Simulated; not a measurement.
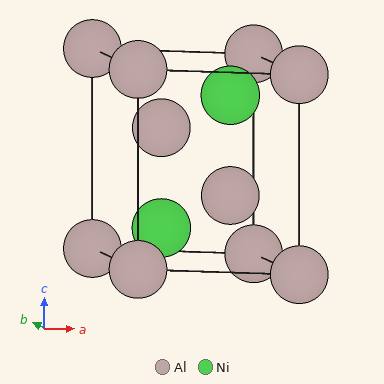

Drawn in the spheres-only manner and seen slightly off an axis. The simulation cell is drawn as a box.

Input
```yaml
crystal:
  lattice:
    - [4.0429753888, 0.0, 0.0]
    - [-2.0214876944, 3.5013193935, 0.0]
    - [0.0, 0.0, 4.905042234]
  atoms:
    - { symbol: Al, position: [0.0, 0.0, 0.0] }
    - { symbol: Al, position: [0.3333333333, 0.6666666667, 0.6475590249] }
    - { symbol: Al, position: [0.6666666667, 0.3333333333, 0.3524409751] }
    - { symbol: Ni, position: [0.3333333333, 0.6666666667, 0.1464816918] }
    - { symbol: Ni, position: [0.6666666667, 0.3333333333, 0.8535183082] }
basis:
  ecutwfc: 420
kpoints:
  mp_grid: { grid: [12, 12, 8] }
  band_path:
    path:
      - [[0.0, 0.0, 0.0], [0.5, 0.0, 0.0], [0.33333333, 0.33333333, 0.0], [0.0, 0.0, 0.0], [0.0, 0.0, 0.5], [0.5, 0.0, 0.5], [0.33333333, 0.33333333, 0.5], [0.0, 0.0, 0.5]]
      - [[0.5, 0.0, 0.5], [0.5, 0.0, 0.0]]
      - [[0.33333333, 0.33333333, 0.5], [0.33333333, 0.33333333, 0.0]]
    npoints: 14
hamiltonian:
  xc: pbe
scf:
  occupations: { method: gaussian, width: 0.1 }
  n_extra_bands: 12
output:
  forces: true
  stress: true
  eigenvalues: true
  populations: true
  dos: { projected: true, de: 0.02, nscf_kmesh: { grid: [15, 15, 10] } }
  bader: true
```
Run as:
```sh
dft run input.yaml --threads 1 --pin off --max-ram 2560MiB --backend cpu --events-out ev --progress --plain --runs-dir out
```

Level of theory: DFT PBE, scalar-relativistic, plane waves, PAW. Settings were a cutoff energy of 420 eV, a 12×12×8 grid in reciprocal space, Gaussian smearing of 0.1 eV, no spin polarisation (a spin-restricted run, not always the ground state).

What charge does Bader's analysis assign to each element?

Answer. Al +1.51 to +1.63 e; Ni -2.33 e.

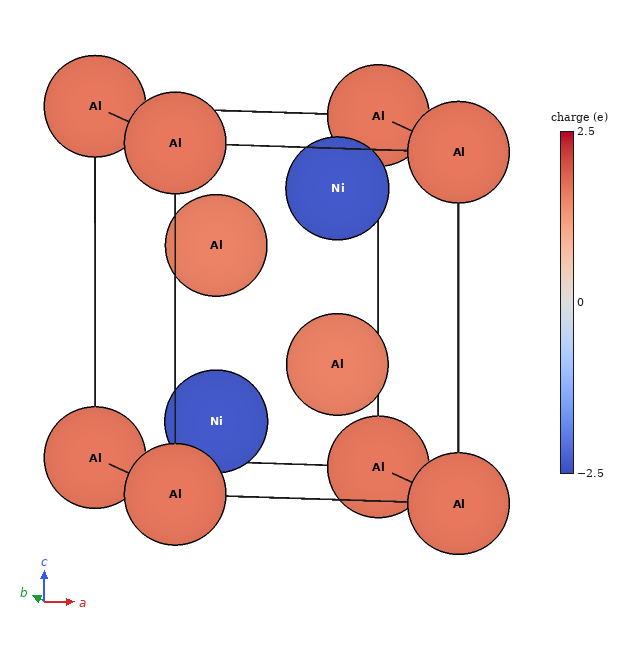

The atoms coloured by those charges.

The structure comes from a structure listed in the Materials Project. Earlier steps of the study, as a rule a relaxation of our own, may have changed the cell and positions, so they can lie some per cent off the listed ones. A calculation with the program used it as input.

Timing: the PBE single point behind this (5 atoms in its input) needed 1.8 min (wall time) on one thread of Arm Neoverse V1, with a peak memory of 0.59 GiB. The host was shared, so the time is rough. The program was a development build.
